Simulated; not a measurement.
# Run report: Ga4H2N4Cl, single-point calculation (part 2 of 3)

The same run, continued: Ga4H2N4Cl (slab, 33 atoms in the cell); DFT PBE+D3(BJ), scalar-relativistic, plane waves, PAW, spin-polarised; cutoff 420 eV, 3×3×1 k-mesh, Gaussian smearing of 0.05 eV, collinear spins. The structure derives from an entry of the Crystallography Open Database. It belongs to a series of runs on one base structure; here: the whole at its places in the relaxed adsorbed structure.

Output, continued
```
  k-point 0 ↑: bands = ["-17.2541", "-17.1165", "-16.8187", "-16.6757", "-16.6351", "-16.2963", "-16.2748", "-16.2574", "-16.1896", "-16.1290", "-16.1119", "-16.0014", "-15.8087", "-15.2008", "-14.7504", "-14.7325", "-14.7179", "-14.7055", "-14.7003", "-14.6920", "-14.6906", "-14.6856", "-14.6761", "-14.6654", "-14.6546", "-14.6365", "-14.6330", "-14.6199", "-14.5988", "-14.5764", "-14.5721", "-14.5664", "-14.5594", "-14.5557", "-14.5398", "-14.5236", "-14.5139", "-14.5136", "-14.4935", "-14.4891", "-14.4791", "-14.4724", "-14.4684", "-14.4569", "-14.4486", "-14.4368", "-14.4326", "-14.4159", "-14.3930", "-14.3841", "-14.3752", "-14.3734", "-14.3680", "-14.3560", "-14.3338", "-14.3202", "-14.2060", "-14.1840", "-14.1559", "-14.1252", "-14.1047", "-14.0535", "-14.0444", "-13.9948", "-13.8132", "-13.6816", "-13.5149", "-13.3970", "-13.3093", "-13.2287", "-13.2106", "-12.8924", "-12.8547", "-12.5256", "-12.4397", "-8.0012", "-7.7349", "-7.6670", "-7.6451", "-7.4547", "-7.3310", "-7.0735", "-7.0688", "-6.8708", "-6.4059", "-6.3899", "-5.8811", "-5.7963", "-5.6372", "-5.4317", "-5.3829", "-5.3223", "-5.0212", "-5.0032", "-4.5945", "-4.4436", "-4.3893", "-4.2427", "-3.8024", "-3.7611", "-3.5565", "-3.4722", "-3.2821", "-3.2449", "-3.1959", "-3.0350", "-2.7964", "-2.7750", "-2.6639", "-2.6243", "-2.3600", "-2.2185", "-2.0841", "-1.8855", "-1.7605", "-1.7300", "-1.5442", "-1.4763", "-1.4176", "-1.3163", "-0.8348", "-0.0868", "1.4499", "2.8922", "3.1847", "3.8883", "3.9251", "4.0360", "4.0520", "4.3362", "4.4286", "4.5468", "4.6109", "4.7528", "4.8619", "5.0005", "5.1153", "5.3062", "5.4990", "5.6808", "5.7237", "5.9663", "6.2598", "6.2695", "6.4737", "6.4802", "6.6692", "6.7948", "6.9913", "7.1410", "7.1517", "7.2612", "7.3756", "7.5191", "7.6924"]
  k-point 1 ↑: bands = ["-17.1095", "-16.9658", "-16.7891", "-16.6301", "-16.5252", "-16.3220", "-16.2328", "-16.2056", "-16.2045", "-16.1076", "-16.1051", "-15.9715", "-15.7509", "-15.1996", "-14.7503", "-14.7271", "-14.7146", "-14.7006", "-14.6924", "-14.6919", "-14.6861", "-14.6805", "-14.6718", "-14.6504", "-14.6377", "-14.6284", "-14.6230", "-14.6193", "-14.6090", "-14.6052", "-14.5922", "-14.5897", "-14.5680", "-14.5651", "-14.5309", "-14.5260", "-14.5124", "-14.5123", "-14.5039", "-14.4970", "-14.4797", "-14.4555", "-14.4512", "-14.4406", "-14.4328", "-14.4286", "-14.4173", "-14.4101", "-14.3957", "-14.3903", "-14.3877", "-14.3835", "-14.3500", "-14.3379", "-14.3194", "-14.3054", "-14.1896", "-14.1729", "-14.1684", "-14.1298", "-14.0968", "-14.0515", "-14.0465", "-13.9776", "-13.9424", "-13.7164", "-13.6948", "-13.6221", "-13.5667", "-13.2764", "-13.2317", "-13.1703", "-13.1254", "-12.7726", "-12.6538", "-8.1205", "-7.8351", "-7.8303", "-7.7961", "-7.4140", "-7.3874", "-7.1444", "-7.1278", "-6.8708", "-6.7341", "-6.3510", "-6.3318", "-6.0827", "-5.5952", "-4.6934", "-4.5574", "-4.4509", "-4.2359", "-4.0708", "-4.0262", "-3.9282", "-3.7897", "-3.7470", "-3.6929", "-3.4037", "-3.3880", "-3.3252", "-3.2288", "-3.1037", "-3.0718", "-2.9859", "-2.8123", "-2.6795", "-2.6411", "-2.6216", "-2.5229", "-2.4056", "-2.3408", "-2.2742", "-2.0999", "-2.0948", "-1.7953", "-1.7122", "-1.5221", "-1.4318", "-0.8630", "-0.6325", "2.5632", "2.8793", "3.1472", "3.3326", "3.4615", "3.4879", "3.8781", "4.0522", "4.1446", "4.1882", "4.5190", "4.7733", "4.8867", "5.2842", "5.4598", "5.5795", "5.9236", "5.9525", "6.0549", "6.2279", "6.3459", "6.5560", "6.6557", "6.6955", "6.7085", "6.8515", "6.9514", "7.0016", "7.0027", "7.0716", "7.2123", "7.3268", "7.4219"]
  k-point 2 ↑: bands = ["-17.1214", "-17.0030", "-16.9030", "-16.7735", "-16.5618", "-16.3998", "-16.2629", "-16.2269", "-16.1673", "-16.1304", "-16.0993", "-16.0336", "-15.7881", "-15.2201", "-14.7336", "-14.7203", "-14.7174", "-14.7065", "-14.6931", "-14.6845", "-14.6777", "-14.6693", "-14.6613", "-14.6426", "-14.6380", "-14.6276", "-14.6170", "-14.5977", "-14.5870", "-14.5834", "-14.5814", "-14.5721", "-14.5570", "-14.5475", "-14.5400", "-14.5324", "-14.5112", "-14.5091", "-14.5054", "-14.4990", "-14.4928", "-14.4773", "-14.4640", "-14.4616", "-14.4528", "-14.4485", "-14.4402", "-14.4197", "-14.4160", "-14.4058", "-14.3839", "-14.3746", "-14.3651", "-14.3612", "-14.3468", "-14.3425", "-14.2190", "-14.1911", "-14.1752", "-14.1264", "-14.0989", "-14.0935", "-14.0649", "-14.0496", "-13.9524", "-13.8374", "-13.6848", "-13.4767", "-13.4071", "-13.1051", "-12.9643", "-12.7825", "-12.7463", "-12.5813", "-12.5582", "-7.7279", "-7.5092", "-7.5050", "-7.2730", "-7.1429", "-7.1342", "-7.0654", "-7.0481", "-6.8458", "-6.6120", "-6.2533", "-5.8040", "-5.7613", "-5.5781", "-5.3647", "-5.2932", "-5.2182", "-4.8254", "-4.7928", "-4.7410", "-4.6520", "-4.4175", "-4.3654", "-3.9226", "-3.8943", "-3.8268", "-3.6636", "-3.6007", "-3.2476", "-3.1859", "-3.0899", "-3.0017", "-2.9432", "-2.9166", "-2.6595", "-2.4997", "-2.3578", "-2.2892", "-2.2206", "-1.9635", "-1.9004", "-1.7372", "-1.7166", "-1.6056", "-1.5380", "-1.1063", "-0.0877", "2.3858", "3.5321", "3.7038", "3.8765", "4.0223", "4.3424", "4.4752", "4.5835", "4.7769", "4.8018", "4.8809", "5.1774", "5.3507", "5.3919", "5.4615", "5.5457", "5.5730", "5.9326", "5.9971", "6.2202", "6.3617", "6.4316", "6.5595", "6.5842", "6.6338", "6.7297", "6.7594", "6.9225", "7.0178", "7.0835", "7.2270", "7.4062", "7.4337"]
  k-point 3 ↓: bands = ["-17.0162", "-16.8704", "-16.8558", "-16.6991", "-16.4515", "-16.3020", "-16.2607", "-16.2024", "-16.1906", "-16.1384", "-16.0720", "-16.0038", "-15.6574", "-15.2187", "-14.7339", "-14.7121", "-14.7035", "-14.6925", "-14.6862", "-14.6763", "-14.6733", "-14.6647", "-14.6624", "-14.6538", "-14.6457", "-14.6227", "-14.6177", "-14.6073", "-14.6053", "-14.5905", "-14.5818", "-14.5757", "-14.5619", "-14.5511", "-14.5441", "-14.5389", "-14.5254", "-14.5156", "-14.5018", "-14.4872", "-14.4830", "-14.4732", "-14.4642", "-14.4542", "-14.4433", "-14.4342", "-14.4244", "-14.4148", "-14.4077", "-14.3959", "-14.3905", "-14.3754", "-14.3706", "-14.3596", "-14.3212", "-14.2708", "-14.2063", "-14.1850", "-14.1385", "-14.1259", "-14.0920", "-14.0723", "-14.0530", "-14.0177", "-13.9117", "-13.8368", "-13.7980", "-13.5517", "-13.5287", "-13.3784", "-13.1388", "-13.1315", "-13.0769", "-12.9346", "-12.7670", "-7.9610", "-7.6990", "-7.6814", "-7.4926", "-7.2379", "-7.0732", "-6.8896", "-6.7086", "-6.6717", "-6.6259", "-6.2925", "-5.9290", "-5.7360", "-5.3906", "-4.9654", "-4.8517", "-4.5031", "-4.3688", "-4.3188", "-4.2535", "-4.0920", "-3.9605", "-3.8508", "-3.7043", "-3.6255", "-3.5451", "-3.4733", "-3.3812", "-3.2698", "-3.2186", "-3.0783", "-2.9558", "-2.9225", "-2.7435", "-2.6460", "-2.5947", "-2.5603", "-2.4866", "-2.3680", "-2.2545", "-2.1192", "-2.0806", "-1.8332", "-1.6290", "-1.3476", "-1.1865", "-0.3290", "3.1448", "3.4251", "3.5502", "3.7071", "3.8434", "4.2171", "4.2837", "4.5248", "4.6250", "4.7723", "4.8757", "5.0519", "5.2644", "5.4086", "5.5657", "5.6777", "5.8152", "5.9249", "6.0832", "6.1187", "6.2278", "6.3158", "6.5477", "6.6769", "6.7101", "6.8772", "6.9053", "6.9846", "7.1288", "7.1872", "7.2278", "7.3789", "7.3952"]
--- Löwdin populations: 33 sites ---
  site symbol       q [e]    m [muB]
     0     Ga     12.3935     0.0000
     1     Ga     12.3935     0.0000
     2      N      5.7255     0.0000
     3      N      5.7255     0.0000
     4     Ga     12.1871     0.0000
     5     Ga     12.1868     0.0000
     6      N      5.7474     0.0000
     7      N      5.7476    -0.0000
     8     Ga     12.2438     0.0000
     9     Ga     12.2448     0.0000
    10      N      5.7388     0.0000
    11      N      5.7387     0.0002
    12     Ga     12.2326     0.0001
    13     Ga     12.2326     0.0001
    14      N      5.7412     0.0001
    15      N      5.7412     0.0001
    16     Ga     12.1936    -0.0001
    17     Ga     12.1936    -0.0001
    18      N      5.7483     0.0014
    19      N      5.7483     0.0014
    20     Ga     12.2568    -0.0002
    21     Ga     12.2583     0.0027
    22      N      5.7256    -0.0000
    23      N      5.7263    -0.0008
    24      H      1.1247    -0.0000
    25      H      1.1247    -0.0000
    26      H      0.6802     0.0000
    27      H      0.6802     0.0000
    28     Cl      7.2166     0.0008
    29     Cl      7.0070     0.0900
    30      H      0.6782    -0.0000
    31      H      0.6977    -0.0006
    32     Cl      7.2299     0.2366
  spilling = 0.002838 (of n_electrons = 243.000000)
```

File populations.tsv
```
# site	symbol	l	j	q_up	q_dn
# orbitals = lowdin
# n_electrons = 243.000000
# spilling = 0.002838
0	Ga	0_4S	-	0.447419	0.447419
0	Ga	1_4P	-	0.760663	0.760662
0	Ga	2_3D	-	4.988680	4.988680
1	Ga	0_4S	-	0.447419	0.447419
1	Ga	1_4P	-	0.760663	0.760662
1	Ga	2_3D	-	4.988680	4.988680
2	N	0_2S	-	0.686419	0.686417
2	N	1_2P	-	2.176341	2.176334
3	N	0_2S	-	0.686419	0.686417
3	N	1_2P	-	2.176341	2.176334
4	Ga	0_4S	-	0.415092	0.415089
4	Ga	1_4P	-	0.688506	0.688507
4	Ga	2_3D	-	4.989958	4.989958
5	Ga	0_4S	-	0.415059	0.415054
5	Ga	1_4P	-	0.688378	0.688364
5	Ga	2_3D	-	4.989962	4.989960
6	N	0_2S	-	0.707288	0.707288
6	N	1_2P	-	2.166405	2.166393
7	N	0_2S	-	0.707269	0.707272
7	N	1_2P	-	2.166537	2.166535
8	Ga	0_4S	-	0.417567	0.417557
8	Ga	1_4P	-	0.714543	0.714545
8	Ga	2_3D	-	4.989795	4.989794
9	Ga	0_4S	-	0.417265	0.417272
9	Ga	1_4P	-	0.715411	0.715399
9	Ga	2_3D	-	4.989736	4.989735
10	N	0_2S	-	0.707089	0.707088
10	N	1_2P	-	2.162307	2.162301
11	N	0_2S	-	0.706527	0.706521
11	N	1_2P	-	2.162916	2.162734
12	Ga	0_4S	-	0.415026	0.415009
12	Ga	1_4P	-	0.711666	0.711566
12	Ga	2_3D	-	4.989676	4.989666
13	Ga	0_4S	-	0.415026	0.415009
13	Ga	1_4P	-	0.711666	0.711566
13	Ga	2_3D	-	4.989676	4.989666
14	N	0_2S	-	0.706235	0.706225
14	N	1_2P	-	2.164400	2.164305
15	N	0_2S	-	0.706235	0.706225
15	N	1_2P	-	2.164400	2.164305
16	Ga	0_4S	-	0.412937	0.412962
16	Ga	1_4P	-	0.694312	0.694350
16	Ga	2_3D	-	4.989522	4.989519
17	Ga	0_4S	-	0.412937	0.412962
17	Ga	1_4P	-	0.694312	0.694350
17	Ga	2_3D	-	4.989522	4.989519
18	N	0_2S	-	0.708418	0.708299
18	N	1_2P	-	2.166414	2.165148
19	N	0_2S	-	0.708418	0.708299
19	N	1_2P	-	2.166414	2.165148
20	Ga	0_4S	-	0.426342	0.426371
20	Ga	1_4P	-	0.710617	0.710777
20	Ga	2_3D	-	4.991333	4.991320
21	Ga	0_4S	-	0.428114	0.427667
21	Ga	1_4P	-	0.711515	0.709405
21	Ga	2_3D	-	4.990869	4.990719
22	N	0_2S	-	0.688938	0.688944
22	N	1_2P	-	2.173856	2.173877
23	N	0_2S	-	0.688001	0.688455
23	N	1_2P	-	2.174748	2.175108
24	H	0_1S	-	0.562330	0.562330
25	H	0_1S	-	0.562330	0.562330
26	H	0_1S	-	0.340109	0.340108
27	H	0_1S	-	0.340109	0.340108
28	Cl	0_3S	-	0.923992	0.924004
28	Cl	1_3P	-	2.684728	2.683882
29	Cl	0_3S	-	0.938031	0.934051
29	Cl	1_3P	-	2.610459	2.524466
30	H	0_1S	-	0.339088	0.339088
31	H	0_1S	-	0.348540	0.349146
32	Cl	0_3S	-	0.991041	0.989741
32	Cl	1_3P	-	2.742203	2.506898
```

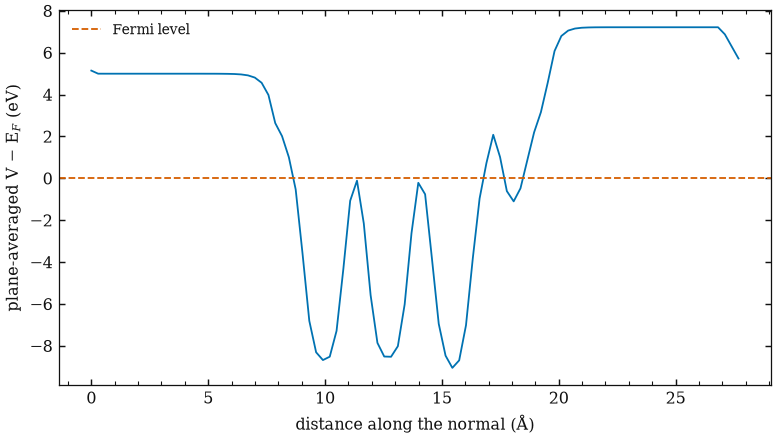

*Plane average of the electrostatic potential energy of an electron across the cell, from the Fermi level.*

The vacuum level lies 7.21 eV above the Fermi level on the upper side and 4.99 eV on the lower.

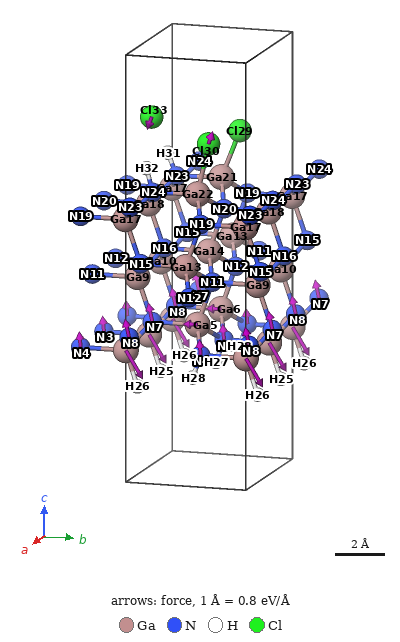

*Forces on the atoms as pink arrows (ball-and-stick view of the cell of the calculation, with the vacuum cut short, seen slightly off an axis; bonded neighbours outside the cell are drawn too; atoms are numbered from 1 in the order of the input); the smallest are left out.*

The largest act on Ga1, Ga2 (1.12 eV/Å); N7 (0.65 eV/Å); N8 (0.64 eV/Å); N3, N4 (0.55 eV/Å), among others. The geometry is not a stationary point of this energy.

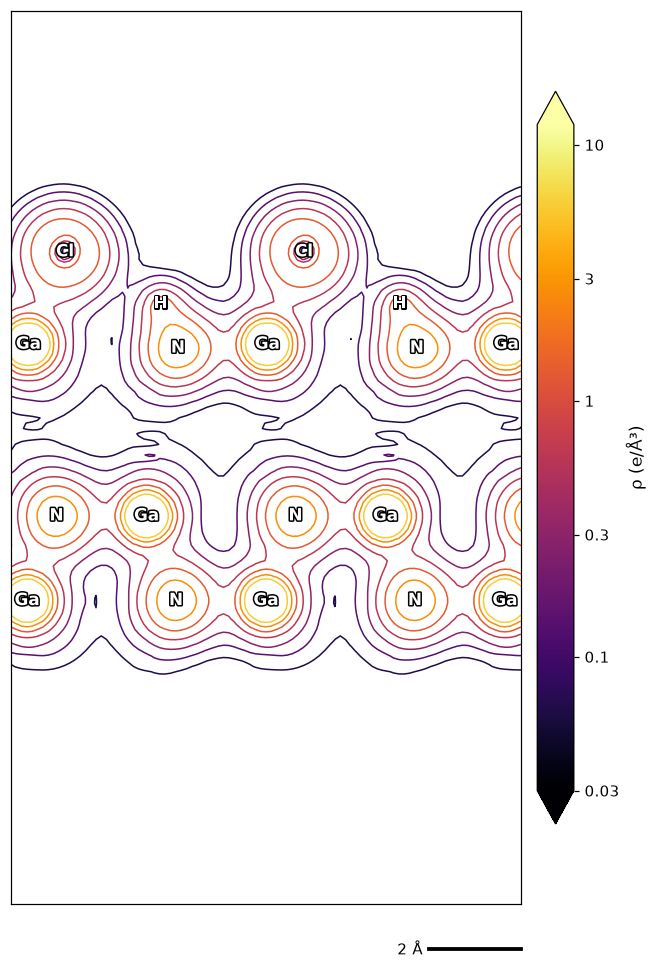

*Valence electron density on the (100) plane of the calculation cell, a cut from vacuum to vacuum.*

Atoms in the plane: Ga, N, Cl and H. N–H (1.03 Å): the density is about 2.8 e/Å³ at the midpoint. Ga–N (1.95 Å): ρ is about 0.74 e/Å³ halfway. Ga–Cl (2.17 Å): the density is about 0.72 e/Å³ at the midpoint. The density dies away to nearly zero in the vacuum. The fields are those of the smooth PAW valence density.

The run was set up as follows.

Timing: the PBE+D3(BJ) single point behind this (33 atoms in its input) needed 2.1 min on 8 threads of AMD EPYC (Zen 3), with a peak memory of 4.6 GiB. Command: `dft run input.yaml --threads 8 --pin off --max-ram 20480MiB --backend cpu --events-out ev --progress --plain --runs-dir out`. The host was shared, and the program was a development build.
